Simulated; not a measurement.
**GeSe with one N guest: a line through an energy map**

One line of a two-coordinate grid on GeSe with one N guest (9 atoms in the cell): place of N9 along a2 is varied, at place of N9 along a1 = 0.167.

Method: DFT PBEsol, scalar-relativistic, plane waves, PAW.

### 1 The system as given

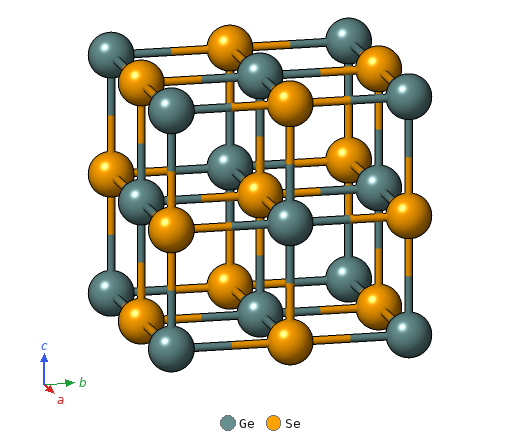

Start, viewed slightly off an axis; germanium teal, selenium orange. Atoms on the faces are drawn again on the opposite ones. The cell drawn here is the conventional one.

Coordinates:

```xyz
2
Lattice="0.0000 2.7806 2.7806 2.7806 0.0000 2.7806 2.7806 2.7806 0.0000" Properties=species:S:1:pos:R:3 pbc="T T T"
Ge    0.0000    0.0000    0.0000
Se    2.7806    2.7806    2.7806
```

It goes back to an entry of the Materials Project, which need not be the stable form.

It is the result of an earlier relaxation at this level (volume 21.50 Å³/atom; gap on the mesh: 0.30 eV).

### 2 What is varied

Atoms count from 1 in the order of the input.

A guest moved over a lattice plane through the rigid host; the plane is (0 1 1) of the conventional cell, half-way across the widest gap between atomic layers, origin above Ge1.

- place of N9 along a1: 12 values from 0.000 to 0.917, periodic
- place of N9 along a2: 12 values from 0.000 to 0.917, periodic

Nothing else is relaxed (host rigid, guest held in the plane). Points are written as (first, second).

The two vectors of the plane (Å): (5.561, 0.000, 0.000); (0.000, 2.781, -2.781).

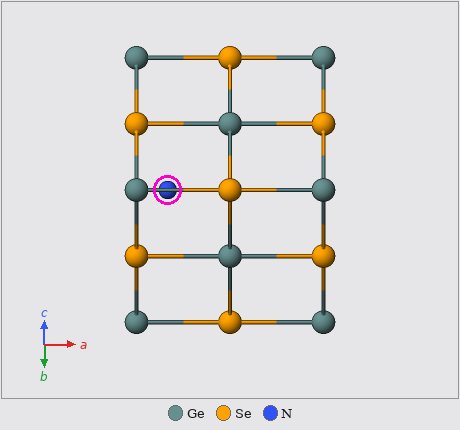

The geometry at (2/12, 0/12) of the map's two axes. Rings mark the moved atoms.

### 3 Point (2/12, 0/12) of the map's two axes

Contents of input.yaml:

```yaml
crystal:
  lattice:
    - [5.5611473535, 0.0, 0.0]
    - [0.0, -5.5611473535, 0.0]
    - [0.0, 0.0, -5.5611473535]
  atoms:
    - { symbol: Ge, position: [0.0, 0.0, 0.0] }
    - { symbol: Ge, position: [0.5, 0.5, 0.0] }
    - { symbol: Ge, position: [0.5, 0.0, 0.5] }
    - { symbol: Ge, position: [0.0, 0.5, 0.5] }
    - { symbol: Se, position: [0.5, 0.0, 0.0] }
    - { symbol: Se, position: [0.0, 0.5, 0.0] }
    - { symbol: Se, position: [0.0, 0.0, 0.5] }
    - { symbol: Se, position: [0.5, 0.5, 0.5] }
    - { symbol: "N", position: [0.1666666667, -0.125, -0.125] }
basis:
  ecutwfc: 420
kpoints:
  mp_grid: { grid: [4, 4, 4] }
hamiltonian:
  xc: pbesol
  pseudopotentials: { kind: paw, paw: { folder: soft_1 } }
scf:
  occupations: { method: gaussian, width: 0.05 }
output:
  forces: true
  stress: true
  eigenvalues: true
  write_density: true
  write_potential: true
  elf: true
  volumetric_format: npy
```

Started as:

```console
$ dft run input.yaml --threads 4 --pin off --max-ram 8192MiB --backend cpu --events-out ev --progress --plain --runs-dir out
```

What it wrote, shortened:

```text
Warning: <dir> the record states the generating functional pbe (its physics header spells it `PBE`), which answers neither for hamiltonian.xc's functional nor for the pbesol family's — results may be inconsistent (PPs are generated against a specific XC)
[...]
Warning: RAYON_NUM_THREADS=4 ignored (pool sized by the plan → 4); use --threads N
[...]
Pseudopotentials: kind: paw
Pseudopotential: Ge, paw, valence charge 14, recommended cutoff 420 eV (normal), <dir>
Pseudopotential: Se, paw, valence charge 16, recommended cutoff 420 eV (normal), <dir>
Pseudopotential: N, paw, valence charge 5, recommended cutoff 420 eV (normal), <dir>
Functional definition: PBEsol
[...]
Crystal: 9 atoms, lattice volume = 171.986 Å³
Basis set: ecut = 420 eV, 3407 PW (Γ), exchange–correlation on 80×80×80 points (8 copies of the dense FFT grid, shifted against one another)
Bands: 75, of which v1, the nominal top of the filled ones, is band 63 counted from 1 (62 counted from 0)
Symmetry: 2 space group operations
Space group: Cm (ITA 8), of the structure as read, at distance tolerance 5.6e-5 Å
k-points: 24 of 64 (time reversal used)
[...]
SCF iter   1: F=—  HF=-39083.885085 eV  |F-HF|=—  |Δ(HF+E_count)|=         —  Δρ=6.78e-2  dr2=9.18e0  ethr=3.10e-3  ⟨swp⟩=6.1  Hψ=6932  notcnv=0  defer=3
[...]
SCF iter  12: F=-39081.522211 eV  HF=-39081.522211 eV  |F-HF|=1.84e-9  |Δ(HF+E_count)|=   7.39e-8  Δρ=2.97e-6  dr2=2.19e-8  ethr=8.00e-11  ⟨swp⟩=13.7  Hψ=13266  notcnv=0
[...]
SCF converged after 12 iterations
Free energy (F): -39081.522211 eV
[...]
E sigma→0 (E₀):  -39081.518987 eV
Entropy (-TS):   -0.006447 eV (-0.716 meV/atom)
Fermi energy:    10.312972 eV
[...]
--- Forces (eV/Å), atoms counted from 1 ---
  atom   1  Ge   -25.94707947   -19.56128858   -19.56128858
  atom   2  Ge     0.08000155     0.06257320    -0.09307706
  atom   3  Ge     0.08000155    -0.09307706     0.06257320
  atom   4  Ge    -0.11057818     0.01999451     0.01999451
  atom   5  Se     1.91932618     0.20613277     0.20613277
  atom   6  Se    -0.37775784     2.48067020    -0.18501261
  atom   7  Se    -0.37775784    -0.18501261     2.48067020
  atom   8  Se     0.08399464     0.09671819     0.09671819
[...]
--- Stress (GPa, compression-positive) ---
       24.574713      13.707849      13.707849
       13.707849      15.678124       9.170586
       13.707849       9.170586      15.678124
  P = ⅓ Tr σ = 18.6437 GPa (186.437 kbar)
--- Band table (eV; the first three rows and the last of 24) ---
[...]
```

It took 14 s on 4 threads of Arm Neoverse V1, shared host; peak memory 0.68 GiB.

The maps below are laid out on this run's own conventional cell (a, b, c = 7.865, 7.865, 5.561 Å).

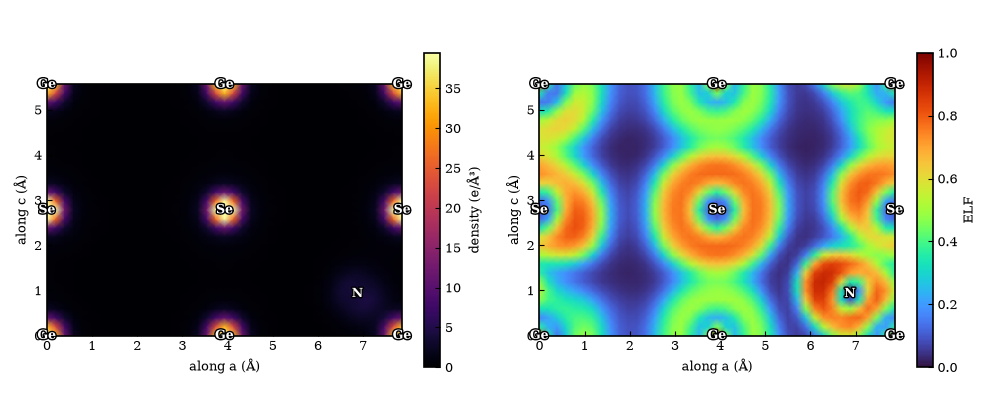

Density (left) and ELF (right) in a lattice plane of the grid's cell (edges 7.86 and 5.56 Å, at 0.000 of the third edge), which holds Ge and Se and N. Only atoms in the plane are labelled; the density scale stops at 39.47 e/Å³. Both are smooth fields of the valence electrons: close to the nuclei they are not physical.

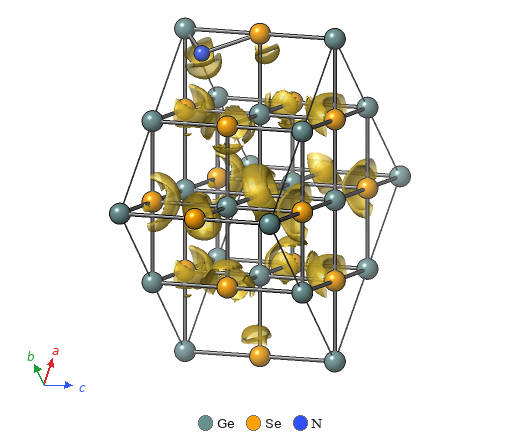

Surface of ELF = 0.77, drawn in one cell.

Maxima of ELF outside the ion cores: 0.90 beside N, off the lines to its neighbours, 0.6 Å from N; 0.83 in the shell around Se, 0.9 Å from Se; 0.82 beside Se, off the lines to its neighbours, 0.9 Å from Se.

### 4 Variant: occupations.width 0.025, ecutwfc left out

input.yaml, as its differences from that of step 3:

```diff
@@ -15,4 +15,2 @@
     - { symbol: "N", position: [0.1666666667, -0.125, -0.125] }
-basis:
-  ecutwfc: 420
 kpoints:
@@ -23,10 +21,6 @@
 scf:
-  occupations: { method: gaussian, width: 0.05 }
+  occupations: { method: gaussian, width: 0.025 }
 output:
   forces: true
+  eigenvalues: true
   stress: true
-  eigenvalues: true
-  write_density: true
-  write_potential: true
-  elf: true
-  volumetric_format: npy
```

Started as:

```console
$ dft run input.yaml --threads 4 --pin off --max-ram 8192MiB --backend cpu --events-out ev --progress --plain --runs-dir out
```

What it wrote:

```text
Warning: <dir> the record states the generating functional pbe (its physics header spells it `PBE`), which answers neither for hamiltonian.xc's functional nor for the pbesol family's — results may be inconsistent (PPs are generated against a specific XC)
Warning: <dir> the record states the generating functional pbe (its physics header spells it `PBE`), which answers neither for hamiltonian.xc's functional nor for the pbesol family's — results may be inconsistent (PPs are generated against a specific XC)
Warning: <dir> the record states the generating functional pbe (its physics header spells it `PBE`), which answers neither for hamiltonian.xc's functional nor for the pbesol family's — results may be inconsistent (PPs are generated against a specific XC)
Warning: RAYON_NUM_THREADS=4 ignored (pool sized by the plan → 4); use --threads N
Engine: dft, aarch64-unknown-linux-gnu
Pseudopotentials: kind: paw
Pseudopotential: Ge, paw, valence charge 14, recommended cutoff 420 eV (normal), <dir>
Pseudopotential: Se, paw, valence charge 16, recommended cutoff 420 eV (normal), <dir>
Pseudopotential: N, paw, valence charge 5, recommended cutoff 420 eV (normal), <dir>
Functional definition: PBEsol
  exchange = pbesol_x
  correlation = pbesol_c
Crystal: 9 atoms, lattice volume = 171.986 Å³
Basis set: ecut = 420 eV, 3407 PW (Γ), exchange–correlation on 80×80×80 points (8 copies of the dense FFT grid, shifted against one another)
Bands: 75, of which v1, the nominal top of the filled ones, is band 63 counted from 1 (62 counted from 0)
Symmetry: 2 space group operations
Space group: Cm (ITA 8), of the structure as read, at distance tolerance 5.6e-5 Å
k-points: 24 of 64 (time reversal used)
Non-local potential: Ge, projectors of the file, l = 0: 2, l = 1: 2, l = 2: 3, l = 3: 1
Non-local potential: Se, projectors of the file, l = 0: 2, l = 1: 2, l = 2: 3, l = 3: 1
Non-local potential: N, projectors of the file, l = 0: 2, l = 1: 2, l = 2: 1
PAW form: soft (Blöchl's): semilocal exchange-correlation on the pseudo side does not see the compensation charge
PAW frozen core: Ge, regenerated for the run's functional, and the local potential with it (the file was generated under x = pbe(κ = 0.804, μ = 0.2195149727645171), c = pbe(β = 0.06672455060314922))
PAW frozen core: Se, regenerated for the run's functional, and the local potential with it (the file was generated under x = pbe(κ = 0.804, μ = 0.2195149727645171), c = pbe(β = 0.06672455060314922))
PAW frozen core: N, regenerated for the run's functional, and the local potential with it (the file was generated under x = pbe(κ = 0.804, μ = 0.2195149727645171), c = pbe(β = 0.06672455060314922))
PAW one-centre angular grid: Ge, 590 points (default); XC on 64 Gauss nodes
PAW one-centre angular grid: Se, 590 points (default); XC on 64 Gauss nodes
PAW one-centre angular grid: N, 110 points (default); XC on 64 Gauss nodes
Initial density: superposition of atomic densities (chi_scale 0.1, normalization cell, long waves kept (reshape's long-wave potential 0.05 eV rms))
Initial wavefunctions: pseudopotential atomic-orbital guess
Functional: x = pbesol(κ = 0.804, μ = 0.12345679012345678), c = pbesol(β = 0.046)
SCF iter   1: F=—  HF=-39083.881375 eV  |F-HF|=—  |Δ(HF+E_count)|=         —  Δρ=6.78e-2  dr2=9.17e0  ethr=3.10e-3  ⟨swp⟩=6.1  Hψ=6911  notcnv=0
preconditioner: auto → Kerker (q_TF=auto, 2.587 Å⁻¹)  [metal: Δε(μ)=0.014 eV  Ē_g=9.237 eV  σ=0.025 eV  W_gap=0.31  n_scr=56 (ndim 8)  ℏωp=18.6 eV  f_vac=0.000  D(μ)=10.31/eV (n_scr^D=92)]
SCF iter   2: F=—  HF=-39081.903118 eV  |F-HF|=—  |Δ(HF+E_count)|=    1.98e0  Δρ=2.43e-2  dr2=1.09e0  ethr=3.10e-3  ⟨swp⟩=2.9  Hψ=3337  notcnv=0  defer=138
preconditioner: auto → Resta (q_TF=auto, 2.587 Å⁻¹)  ε∞=4.8  [insulator: Δε(μ)=0.040 eV  Ē_g=9.700 eV  σ=0.025 eV  W_gap=0.73  n_scr=56 (ndim 8)  ℏωp=19.0 eV  f_vac=0.000  D(μ)=2.19/eV (n_scr^D=6)  ε∞_Penn≈4.8]
SCF iter   3: F=—  HF=-39081.605374 eV  |F-HF|=—  |Δ(HF+E_count)|=   2.98e-1  Δρ=1.21e-2  dr2=2.90e-1  ethr=8.73e-4  ⟨swp⟩=2.0  Hψ=2195  notcnv=0  defer=143
SCF iter   4: F=—  HF=-39081.519260 eV  |F-HF|=—  |Δ(HF+E_count)|=   8.61e-2  Δρ=1.95e-3  dr2=6.11e-3  ethr=2.32e-4  ⟨swp⟩=3.0  Hψ=2499  notcnv=0  defer=143
SCF iter   5: F=—  HF=-39081.519943 eV  |F-HF|=—  |Δ(HF+E_count)|=   6.83e-4  Δρ=6.09e-4  dr2=9.19e-4  ethr=4.89e-6  ⟨swp⟩=2.0  Hψ=3274  notcnv=0  defer=95
automatic band count: iteration 5 solves 73 bands in place of 75: the levels show a gap, and the empty bands left out lie too high to hold charge; the band table lists the bands solved (type scf.n_extra_bands for more)
SCF iter   6: F=—  HF=-39081.519588 eV  |F-HF|=—  |Δ(HF+E_count)|=   3.55e-4  Δρ=2.69e-4  dr2=1.11e-4  ethr=7.35e-7  ⟨swp⟩=2.0  Hψ=3165  notcnv=0  defer=95
SCF iter   7: F=—  HF=-39081.519600 eV  |F-HF|=—  |Δ(HF+E_count)|=   1.20e-5  Δρ=8.33e-5  dr2=1.29e-5  ethr=8.84e-8  ⟨swp⟩=2.0  Hψ=2679  notcnv=0  defer=95
SCF iter   8: F=—  HF=-39081.519610 eV  |F-HF|=—  |Δ(HF+E_count)|=   1.04e-5  Δρ=3.48e-5  dr2=2.12e-6  ethr=1.03e-8  ⟨swp⟩=2.0  Hψ=3245  notcnv=0  defer=95
SCF iter   9: F=—  HF=-39081.519611 eV  |F-HF|=—  |Δ(HF+E_count)|=   1.12e-6  Δρ=9.60e-6  dr2=1.64e-7  ethr=1.70e-9  ⟨swp⟩=2.0  Hψ=2679  notcnv=0  defer=95
SCF iter  10: F=-39081.519612 eV  HF=-39081.519612 eV  |F-HF|=3.40e-8  |Δ(HF+E_count)|=   1.22e-7  Δρ=3.15e-6  dr2=1.36e-8  ethr=8.00e-11  ⟨swp⟩=9.9  Hψ=7651  notcnv=0
SCF 1 converged in 10 iterations: F = -39081.519612 eV  dr2 = 1.36e-8
SCF converged after 10 iterations
Free energy (F): -39081.519612 eV
Harris-Foulkes:  -39081.519612 eV  (|F-HF|=3.40e-8)
Internal energy: -39081.517773 eV  (E = F + TS)
E sigma→0 (E₀):  -39081.518692 eV
Entropy (-TS):   -0.001838 eV (-0.204 meV/atom)
Fermi energy:    10.309934 eV
--- Per-component energies (eV) ---
  E_band       = -1969.169930
  E_kinetic    = 950.091654
  E_local      = -18195.491244  (includes V_loc(G=0)·N_el)
  E_nonlocal   = -505.842964
  E_hartree    = 9196.507564
  E_xc         = -687.656825
  E_vxc        = -703.589287  (∫ρ·V_xc dr)
  E_paw        = -16338.134528  (= ΣΔE_a)
  E_vpaw       = -1907.347167  (= ΣTr[D̂ρ^β])
  E_aug_tail   = -0.000710  (compensation charges beyond the density's cutoff)
  E_ewald      = -13508.724378
  E_core_change = 7.733657  (= ΣΔE_core)
  E_smearing   = -0.001838  (= −TS)
  E_closure    = 0.000000  (closes the sum)
  Σ components = -39081.519612   (vs F -39081.519612, Δ=0.00e0)
--- Forces (eV/Å), atoms counted from 1 ---
  atom   1  Ge   -25.95239157   -19.56639098   -19.56639098
  atom   2  Ge     0.08441771     0.06228079    -0.09505412
  atom   3  Ge     0.08441771    -0.09505412     0.06228079
  atom   4  Ge    -0.11737491     0.02365313     0.02365313
  atom   5  Se     1.90437709     0.21127670     0.21127670
  atom   6  Se    -0.38732682     2.47290762    -0.19050802
  atom   7  Se    -0.38732682    -0.19050802     2.47290762
  atom   8  Se     0.08488359     0.09879367     0.09879367
  atom   9  N     24.68634082    16.98305224    16.98305224
  max |Σ_I F_I| component: 1.68e-5 eV/Å
--- Stress (GPa, compression-positive) ---
       24.594222      13.746670      13.746670
       13.746670      15.678669       9.196415
       13.746670       9.196415      15.678669
  P = ⅓ Tr σ = 18.6505 GPa (186.505 kbar)
--- Band table (eV; the first three rows and the last of 24) ---
  k-point 0: bands = ["-38.6770", "-38.6368", "-38.6303", "-38.5019", "-38.5004", "-38.0451", "-38.0449", "-38.0437", "-38.0429", "-38.0425", "-38.0420", "-38.0418", "-38.0292", "-38.0291", "-38.0251", "-38.0247", "-37.9780", "-37.9778", "-37.9766", "-37.9765", "-16.4149", "-15.1994", "-15.1664", "-14.9563", "-14.9552", "-14.9314", "-14.9232", "-14.9191", "-14.9162", "-14.9148", "-14.9132", "-14.9098", "-14.9058", "-14.9032", "-14.9031", "-14.8481", "-14.8427", "-14.8384", "-14.8346", "-14.8330", "-7.5743", "-4.1790", "-3.5760", "-3.1666", "-2.5601", "1.9479", "2.6591", "2.8124", "2.8396", "2.9391", "4.2950", "4.4260", "4.6964", "5.1641", "5.6996", "5.7565", "5.8474", "7.2210", "7.3309", "7.4139", "7.6468", "9.8843", "10.3880", "11.0708", "13.0827", "13.2394", "14.1272", "14.3668", "14.5194", "14.9703", "15.8038", "15.9060", "15.9403"]
  k-point 1: bands = ["-38.6770", "-38.6368", "-38.6303", "-38.5019", "-38.5004", "-38.0451", "-38.0449", "-38.0437", "-38.0429", "-38.0425", "-38.0420", "-38.0418", "-38.0292", "-38.0291", "-38.0250", "-38.0247", "-37.9780", "-37.9778", "-37.9765", "-37.9765", "-16.4149", "-15.1992", "-15.1661", "-14.9560", "-14.9550", "-14.9300", "-14.9242", "-14.9179", "-14.9155", "-14.9150", "-14.9125", "-14.9108", "-14.9069", "-14.9033", "-14.9032", "-14.8480", "-14.8427", "-14.8385", "-14.8347", "-14.8331", "-7.5255", "-4.1947", "-3.5375", "-3.2601", "-2.6480", "1.7709", "2.1479", "2.3979", "3.0019", "3.4864", "3.8633", "4.4802", "4.6843", "5.4792", "5.7332", "6.4070", "6.8472", "6.9198", "7.1948", "7.8102", "8.6511", "9.1732", "10.7310", "11.3781", "12.4044", "13.4526", "13.7235", "13.9330", "14.0748", "14.4000", "14.8019", "15.1421", "15.5119"]
  k-point 2: bands = ["-38.6770", "-38.6368", "-38.6303", "-38.5019", "-38.5004", "-38.0451", "-38.0449", "-38.0437", "-38.0429", "-38.0425", "-38.0419", "-38.0419", "-38.0292", "-38.0292", "-38.0249", "-38.0249", "-37.9779", "-37.9779", "-37.9765", "-37.9765", "-16.4149", "-15.1991", "-15.1658", "-14.9557", "-14.9548", "-14.9270", "-14.9267", "-14.9163", "-14.9156", "-14.9137", "-14.9131", "-14.9100", "-14.9097", "-14.9034", "-14.9031", "-14.8479", "-14.8428", "-14.8387", "-14.8348", "-14.8332", "-7.4736", "-4.2611", "-3.4528", "-3.2739", "-2.8096", "1.5616", "1.8853", "2.4013", "2.9114", "3.2415", "3.8630", "4.4753", "5.3209", "5.5633", "5.7618", "6.6881", "6.8616", "7.2575", "8.1126", "8.6812", "8.8229", "9.0324", "11.0251", "11.2860", "11.6640", "11.9958", "12.5987", "13.5443", "14.0987", "14.5618", "14.8868", "14.9575", "15.2146"]
  k-point 23: bands = ["-38.6770", "-38.6368", "-38.6303", "-38.5019", "-38.5004", "-38.0451", "-38.0449", "-38.0437", "-38.0429", "-38.0425", "-38.0420", "-38.0418", "-38.0292", "-38.0291", "-38.0249", "-38.0248", "-37.9780", "-37.9778", "-37.9765", "-37.9765", "-16.4147", "-15.1979", "-15.1655", "-14.9555", "-14.9545", "-14.9270", "-14.9261", "-14.9170", "-14.9152", "-14.9149", "-14.9113", "-14.9107", "-14.9074", "-14.9042", "-14.9025", "-14.8472", "-14.8420", "-14.8387", "-14.8350", "-14.8334", "-7.3062", "-3.9437", "-3.5456", "-3.4105", "-3.1235", "0.2427", "0.3855", "0.5055", "3.7461", "4.4910", "5.2376", "5.6321", "7.8000", "7.8365", "8.0346", "8.0356", "8.0648", "8.1792", "8.8425", "9.2400", "10.1285", "10.1531", "10.2905", "10.3440", "10.4329", "10.4491", "10.5198", "10.6278", "10.7495", "10.7809", "10.7888", "10.8100", "13.1328"]
```

It took 9.4 s on 4 threads of Arm Neoverse V1, shared host; peak memory 0.65 GiB.

```csv
run,ending,energy change,pressure (GPa),gap (eV),force (eV/Å),cycles,time
step 3,converged,0,18.6,0.00,37.93,12,14 s
variant,converged,0.0 meV/atom (σ→0),18.7,0.00,37.94,10,9.4 s
```

Changing the smearing leaves the energy as it was (0.0 meV/atom).

### 5 Grid point (2/12, 1/12) of the map's two axes

input.yaml, as its differences from that of step 3:

```diff
@@ -14,3 +14,3 @@
     - { symbol: Se, position: [0.5, 0.5, 0.5] }
-    - { symbol: "N", position: [0.1666666667, -0.125, -0.125] }
+    - { symbol: "N", position: [0.1666666667, -0.1666666667, -0.0833333333] }
 basis:
@@ -28,5 +28 @@
   eigenvalues: true
-  write_density: true
-  write_potential: true
-  elf: true
-  volumetric_format: npy
```

Started as:

```console
$ dft run input.yaml --threads 4 --pin off --max-ram 8192MiB --backend cpu --events-out ev --progress --plain --runs-dir out
```

What it wrote, shortened:

```text
Warning: <dir> the record states the generating functional pbe (its physics header spells it `PBE`), which answers neither for hamiltonian.xc's functional nor for the pbesol family's — results may be inconsistent (PPs are generated against a specific XC)
[...]
Warning: RAYON_NUM_THREADS=4 ignored (pool sized by the plan → 4); use --threads N
[...]
Pseudopotentials: kind: paw
Pseudopotential: Ge, paw, valence charge 14, recommended cutoff 420 eV (normal), <dir>
Pseudopotential: Se, paw, valence charge 16, recommended cutoff 420 eV (normal), <dir>
Pseudopotential: N, paw, valence charge 5, recommended cutoff 420 eV (normal), <dir>
Functional definition: PBEsol
[...]
Crystal: 9 atoms, lattice volume = 171.986 Å³
Basis set: ecut = 420 eV, 3407 PW (Γ), exchange–correlation on 80×80×80 points (8 copies of the dense FFT grid, shifted against one another)
Bands: 75, of which v1, the nominal top of the filled ones, is band 63 counted from 1 (62 counted from 0)
Symmetry: 2 space group operations
[...]
SCF iter  12: F=-39082.857096 eV  HF=-39082.857096 eV  |F-HF|=4.29e-10  |Δ(HF+E_count)|=   5.06e-9  Δρ=2.99e-6  dr2=1.92e-8  ethr=8.00e-11  ⟨swp⟩=9.7  Hψ=8469  notcnv=0
[...]
SCF converged after 12 iterations
Free energy (F): -39082.857096 eV
[...]
E sigma→0 (E₀):  -39082.853378 eV
Entropy (-TS):   -0.007435 eV (-0.826 meV/atom)
Fermi energy:    10.318738 eV
[...]
--- Forces (eV/Å), atoms counted from 1 ---
  atom   1  Ge   -20.58991248   -20.58991248   -10.33699579
  atom   2  Ge     0.15298329     0.15298329    -0.02701411
  atom   3  Ge     0.07541935    -0.09479833     0.04003847
  atom   4  Ge    -0.09479833     0.07541935     0.04003847
  atom   5  Se     2.08936030    -0.09331874     0.03190594
  atom   6  Se    -0.09331874     2.08936030     0.03190594
  atom   7  Se    -0.40663341    -0.40663341     1.70583114
  atom   8  Se     0.05363774     0.05363774     0.03449412
[...]
--- Stress (GPa, compression-positive) ---
       20.133180      14.676324       6.393472
       14.676324      20.133180       6.393472
        6.393472       6.393472       8.230698
  P = ⅓ Tr σ = 16.1657 GPa (161.657 kbar)
--- Band table (eV; the first three rows and the last of 24) ---
[...]
```

Run time: 11 s. Hardware: 4 threads of Arm Neoverse V1, shared host; peak memory 0.65 GiB.

(Continued in part 2 of 2.)
